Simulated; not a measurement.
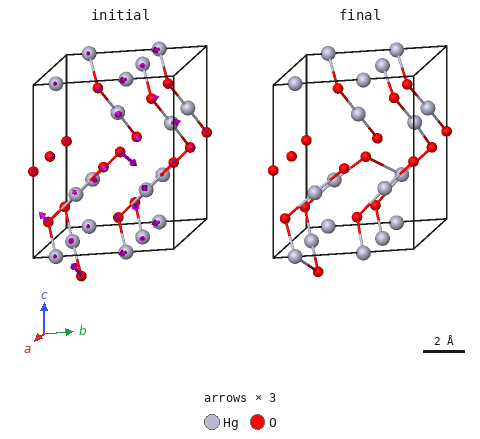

The structure of a defect cell of composition Hg11O12 (cell charge −2) before (left) and after (right) a relaxation, at one scale. The purple arrows give the displacements, magnified 3 times.

The picture is a ball-and-stick view of the cell of the calculation (origin shifted), seen slightly off an axis.

Case: Hg vacancy, atoms relaxed.

These are results of DFT PBE+D3(BJ), scalar-relativistic, plane waves, PAW, not measurements.

Input file:
```yaml
crystal:
  lattice:
    - [3.6631266671, -6.3447215019, 0.0]
    - [-7.3262533341, -1.0e-10, 0.0]
    - [0.0, 0.0, -8.8415829533]
  atoms:
    - { symbol: Hg, position: [0.6156806612, 0.1156806612, 0.0] }
    - { symbol: Hg, position: [0.1156806612, 0.6156806612, 0.0] }
    - { symbol: Hg, position: [0.6156806612, 0.6156806612, 0.0] }
    - { symbol: Hg, position: [0.0, 0.3843193388, 0.3333333333] }
    - { symbol: Hg, position: [0.5, 0.3843193388, 0.3333333333] }
    - { symbol: Hg, position: [0.0, 0.8843193388, 0.3333333333] }
    - { symbol: Hg, position: [0.5, 0.8843193388, 0.3333333333] }
    - { symbol: Hg, position: [0.3843193388, 0.0, 0.6666666667] }
    - { symbol: Hg, position: [0.8843193388, 0.0, 0.6666666667] }
    - { symbol: Hg, position: [0.3843193388, 0.5, 0.6666666667] }
    - { symbol: Hg, position: [0.8843193388, 0.5, 0.6666666667] }
    - { symbol: O, position: [0.2767232156, 0.2767232156, 0.5] }
    - { symbol: O, position: [0.7767232156, 0.2767232156, 0.5] }
    - { symbol: O, position: [0.2767232156, 0.7767232156, 0.5] }
    - { symbol: O, position: [0.7767232156, 0.7767232156, 0.5] }
    - { symbol: O, position: [0.0, 0.2232767844, 0.8333333333] }
    - { symbol: O, position: [0.5, 0.2232767844, 0.8333333333] }
    - { symbol: O, position: [0.0, 0.7232767844, 0.8333333333] }
    - { symbol: O, position: [0.5, 0.7232767844, 0.8333333333] }
    - { symbol: O, position: [0.2232767844, 0.5, 0.1666666667] }
    - { symbol: O, position: [0.7232767844, 0.5, 0.1666666667] }
    - { symbol: O, position: [0.2232767844, 1.0, 0.1666666667] }
    - { symbol: O, position: [0.7232767844, 1.0, 0.1666666667] }
total_charge: -2
basis:
  ecutwfc: 420
kpoints:
  mp_grid: { grid: [6, 6, 4] }
hamiltonian:
  xc: pbe
  dispersion: d3bj
scf:
  occupations: { method: gaussian, width: 0.05 }
output:
  forces: true
  stress: true
  eigenvalues: true
relax:
  adjacent_minimum: "off"
  f_tol: 0.02
  max_steps: 50
```

Command:
```bash
dft run input.yaml --threads 4 --pin off --max-ram 9216MiB --backend cpu --events-out ev --progress --plain --runs-dir out
```

What changed between the two?

Answer. The run was cut off at its time limit before it had confirmed the relaxation, so the last structure need not be the relaxed one. After 3 geometry steps the energy has fallen by 0.547 eV per cell of the calculation. Largest force component: 1.3 eV/Å at the start, 0.31 eV/Å at the end. The largest moves, 0.44 Å, are those of O16 and O22. O16 goes along [−1 2 −2]. By element the largest moves are O 0.44 Å, Hg 0.17 Å. The lattice vectors keep their values. Near-neighbour distances that change, for instance: Hg11–O16 2.953 → 2.509 Å, Hg11–O13 2.044 → 2.158 Å, Hg11–O18 2.044 → 2.146 Å, Hg10–O19 2.044 → 2.093 Å. Bond angles that change, for instance: O14–Hg7–O23 178.3° → 172.9°, O14–Hg8–O17 178.3° → 173.6°, Hg5–O12–Hg10 107.3° → 111.6°.

Limits of the set-up: the periodic images lie only 7.3 Å apart, so the values are limited by the cell's size; the cell is charged, on a uniform background, and energies carry no finite-size correction.

The PBE+D3(BJ) relaxation behind this (23 atoms in its input) was stopped at its time limit after 5.7 min of wall time on 4 threads of Intel Xeon Platinum 8488C (Sapphire Rapids), with a peak memory of 3.2 GiB. The host was shared, and the program was a development build.
